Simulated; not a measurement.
System: RbBH4.

Input file:

```
crystal:
  lattice:
    - [0.0, 3.466365069, 3.466365069]
    - [3.466365069, 0.0, 3.466365069]
    - [3.466365069, 3.466365069, 0.0]
  atoms:
    - { symbol: Rb, position: [0.0, 0.0, 0.0] }
    - { symbol: B, position: [0.5, 0.5, 0.5] }
    - { symbol: H, position: [0.6019746649, 0.6019746649, 0.6019746649] }
    - { symbol: H, position: [0.1940760054, 0.6019746649, 0.6019746649] }
    - { symbol: H, position: [0.6019746649, 0.6019746649, 0.1940760054] }
    - { symbol: H, position: [0.6019746649, 0.1940760054, 0.6019746649] }
kpoints:
  mp_grid: { grid: [4, 4, 4] }
  band_path:
    path:
      - [0.0, 0.0, 0.0]
      - [-0.5, -0.5, 0.0]
      - [-0.375, -0.375, 0.25]
      - [-0.375, 0.0, 0.375]
      - [0.0, 0.0, 0.5]
      - [-0.5, -0.25, 0.25]
      - [0.0, 0.5, 0.5]
    npoints: 1
hamiltonian:
  xc: hse06
scf:
  occupations: { method: fixed }
  n_extra_bands: 5
output:
  forces: true
  stress: true
  eigenvalues: true
  write_density: true
  write_potential: true
  elf: true
  volumetric_format: npy
```

Launched as:

```sh
dft run input.yaml --threads 4 --pin off --max-ram 5529MiB --backend cpu --events-out ev --progress --plain --runs-dir out
```

Below, planes, directions and counts refer to the conventional cell (a = 6.93 Å, b = 6.93 Å, c = 6.93 Å, α = 90.00°, β = 90.00°, γ = 90.00°).

Space group F-43m; a cell that goes back to a database of computed crystals (as listed there, or changed since), not necessarily the ambient phase; started from the database structure prototype, which need not be the ambient phase.

All numbers below come from DFT, HSE06, plane waves, PAW.

Predict the valence pseudo-density and electron localisation function between the atoms.

B–H (1.22 Å): ρ at the midpoint is about 1.1 e/Å³; the ELF climbs to about 1 towards the hydrogen, as it does in any bond to H (an ordinary covalent bond to hydrogen).
Rb–H (2.93 Å): the density is about 0.08 e/Å³ at the midpoint; the ELF climbs to about 1 towards the hydrogen.

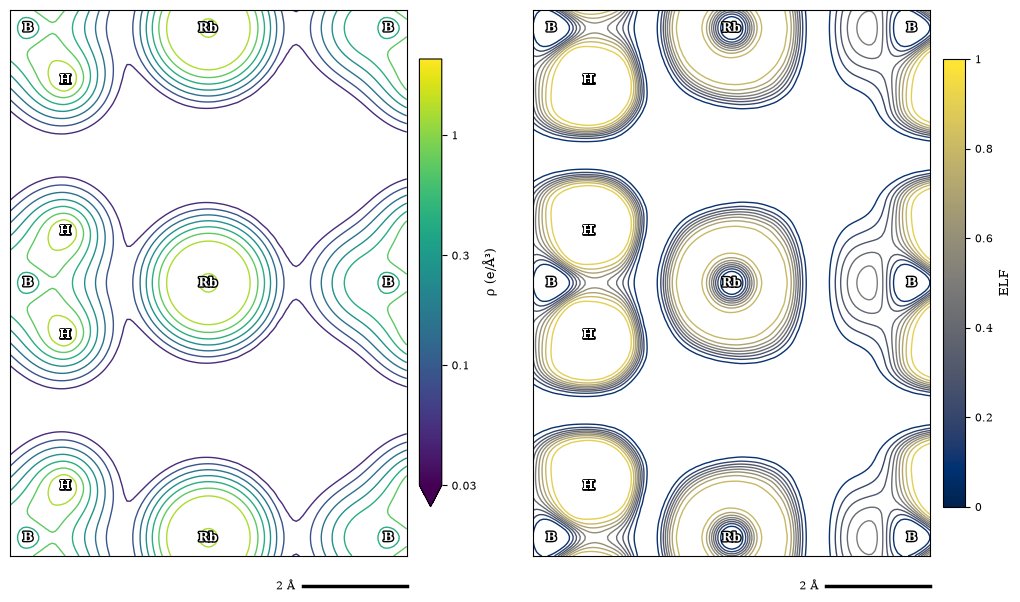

Computed valence pseudo-density and electron localisation function on the (101) plane of the conventional cell, in this order. 

In a PAW calculation such maps are meaningful between the atoms, not at the nuclei.

The HSE06 single point behind this (6 atoms in its input) took 13 s on 4 threads of Arm Neoverse V2, with a peak memory of 0.85 GiB. The host was shared with other jobs. The program was a development build.
